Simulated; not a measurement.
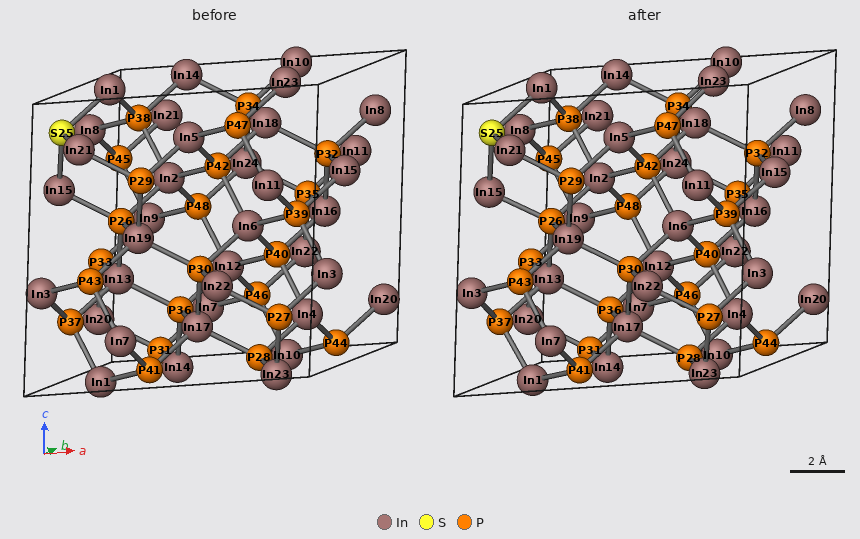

The structure of a defect cell of composition In24P23S before (left) and after (right) a relaxation, at one scale.

A ball-and-stick model of the cell of the calculation, seen slightly off an axis.

Case: S on a P site (b), charge +0, atoms relaxed at the host's cell.

The calculation used DFT PBE, scalar-relativistic, plane waves, PAW. Settings: plane-wave cutoff 420 eV; k-point mesh 2 × 2 × 2; occupations gaussian; smearing width 0.01 eV; mesh shifted by (0.5, 0.5, 0.5); collinear spin; atoms relaxed in a fixed cell; force threshold 0.025 eV/Å; at most 45 steps.

### Summarise the run.

The energy falls by 0.134 eV per cell of the calculation in 3 geometry steps. The largest force component goes from 0.74 to 0.014 eV/Å. The largest move is that of In1, 0.10 Å along [1 1 1]. By element the largest moves are In 0.10 Å, P 0.03 Å. S stays in place. The cell stays as it was. Some distances before and after: In1–S25 2.587 → 2.689 Å, In15–S25 2.578 → 2.659 Å, In15–P26 2.578 → 2.560 Å, In15–P39 2.587 → 2.575 Å. Among the angles between lasting bonds that change: In1–P38–In14 109.6° → 106.4°, S25–In1–P37 109.6° → 107.0°, P29–In21–P31 109.4° → 111.7°. The program noted that the starting moments weren't kept.

Timing: the PBE relaxation behind this (48 atoms in its input) took 5.2 min of wall time on 4 threads (processor not recorded). Launch command: `dft run input.yaml --threads 4 --pin off --max-ram 6144MiB --backend cpu --events-out ev --progress --plain --runs-dir out`. The program was a development build.
